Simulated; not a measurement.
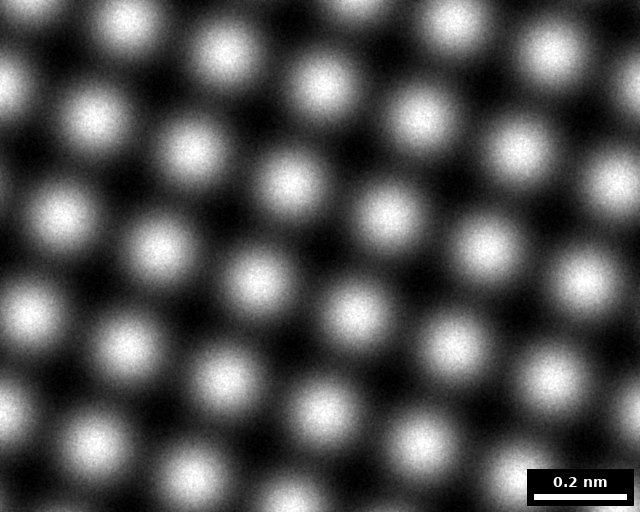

An image along [001] of one of the structures below (computed or model cells, partly hypothetical, each in its standard cell). Simulation: incoherent imaging, intensity Z^1.8 per atom, probe width 1.26 Å, thin sample. The probe carries 15 % of its weight in a tail 2.5 times as wide. Shot noise was added.

A. W
Space group Fd-3m:1 (No. 227). a = 5.915 Å, b = 5.915 Å, c = 5.915 Å, α = 90.00°, β = 90.00°, γ = 90.00°
```tsv
atom	site	symmetry	x	y	z
W	8b	-43m	0.2500	0.2500	0.7500
```

B. Ir
Space group Fm-3m (No. 225). a = 3.812 Å, b = 3.812 Å, c = 3.812 Å, α = 90.00°, β = 90.00°, γ = 90.00°
```
atom  site  symmetry       x       y       z
  Ir    4a      m-3m  0.0000  0.0000  0.0000
```

C. W
Space group Im-3m (No. 229). a = 3.198 Å, b = 3.198 Å, c = 3.198 Å, α = 90.00°, β = 90.00°, γ = 90.00°
| atom | site | symmetry | x | y | z |
| --- | --- | --- | --- | --- | --- |
| W | 2a | m-3m | 0.0000 | 0.0000 | 0.0000 |

D. W
Space group Fddd:1 (No. 70). a = 2.649 Å, b = 5.314 Å, c = 8.932 Å, α = 90.00°, β = 90.00°, γ = 90.00°
| atom | site | symmetry | x | y | z |
| --- | --- | --- | --- | --- | --- |
| W | 8b | 222 | 0.7500 | 0.7500 | 0.7500 |

> Which structure was imaged?

C, W. Along [001] the projected cells are A 2.09 × 2.09 Å, 90°; B 1.91 × 1.91 Å, 90°; C 2.26 × 2.26 Å, 90°; D 1.32 × 1.48 Å, 116°. The image repeats as C does.

Structure C: a calculation's starting geometry.

Timing: 4 timed runs behind this needed 0.54 to 50 s of wall time each, on 2 to 4 threads of Arm Neoverse N1 (where recorded). Some hosts were shared, so the times are rough. The program was a development build.
